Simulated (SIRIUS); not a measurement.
Input file:

```
{
  "control": {
    "processing_unit": "cpu",
    "std_evp_solver_name": "lapack",
    "gen_evp_solver_name": "lapack",
    "verbosity": 2,
    "print_forces": true,
    "ortho_rf": true,
    "use_second_variation": true,
    "rmt_max": 3.0,
    "num_bands_to_print": 24,
    "save_wf": true
  },
  "parameters": {
    "electronic_structure_method": "full_potential_lapwlo",
    "xc_functionals": ["XC_GGA_X_PBE", "XC_GGA_C_PBE"],
    "core_relativity": "dirac",
    "valence_relativity": "iora",
    "num_fv_states": 43,
    "smearing": "fermi_dirac",
    "smearing_width": 0.0018374661,
    "pw_cutoff": 21,
    "gk_cutoff": 4.0,
    "lmax_apw": 10,
    "lmax_rho": 8,
    "lmax_pot": 8,
    "num_mag_dims": 0,
    "auto_rmt": 0,
    "ngridk": [8, 8, 8],
    "shiftk": [0, 0, 0],
    "num_dft_iter": 80,
    "energy_tol": 1e-07,
    "density_tol": 1e-05,
    "use_symmetry": true
  },
  "settings": {"tol_ne": 1e-10},
  "iterative_solver": {"type": "exact"},
  "mixer": {"type": "anderson", "beta": 0.5, "max_history": 8},
  "unit_cell": {
    "lattice_vectors": [
      [3.6717665377, 2.1198953989, 12.152469849],
      [-3.6717665377, 2.1198953989, 12.152469849],
      [0.0, -4.2397907978, 12.152469849]
    ],
    "atom_types": ["Ga", "P"],
    "atom_files": {"Ga": "Ga.json", "P": "P.json"},
    "atoms": {
      "Ga": [[0.564628, 0.564628, 0.564628], [0.435372, 0.435372, 0.435372]],
      "P": [[0.942611, 0.942611, 0.942611], [0.057389, 0.057389, 0.057389]]
    }
  }
}
```

Launched as:

```sh
OMP_NUM_THREADS=2 sirius.scf --input=sirius_start.json --output=start.json
OMP_NUM_THREADS=2 sirius.scf --input=sirius.json --output=output.json --task=1
```

Below, planes, directions and counts refer to the conventional cell (a = 3.89 Å, b = 3.89 Å, c = 19.29 Å, α = 90.00°, β = 90.00°, γ = 120.00°).

Space group R-3m; a cell that goes back to a database of computed crystals (as listed there, or changed since), not necessarily the ambient phase.

Computed with Kohn-Sham DFT of a periodic cell, PBE, all-electron FP-LAPW in SIRIUS.

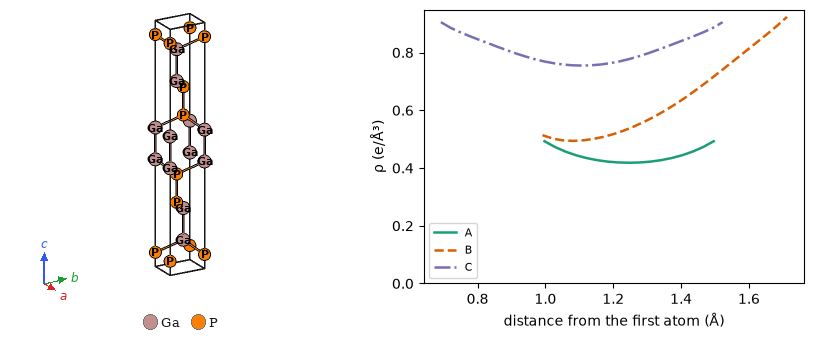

GaP. Electron density along straight lines between neighbouring atoms. The curves leave out the atomic cores. The structure is drawn too.

The calculation treats all electrons.

**Which curve belongs to which contact (Ga–Ga, Ga–P and P–P)? The first atom named is at distance zero.**

Curve A: Ga–Ga (2.49 Å): ρ at the midpoint is about 0.42 e/Å³. Curve B: Ga–P (2.40 Å): the density is about 0.52 e/Å³ at the midpoint. Curve C: P–P (2.21 Å): ρ at the midpoint is about 0.75 e/Å³.

Cost: a run of the PBE single point behind this (4 atoms in its input) needed 4.9 min (wall time) on 2 threads of Arm Neoverse V2. The host was shared, so the time is rough.
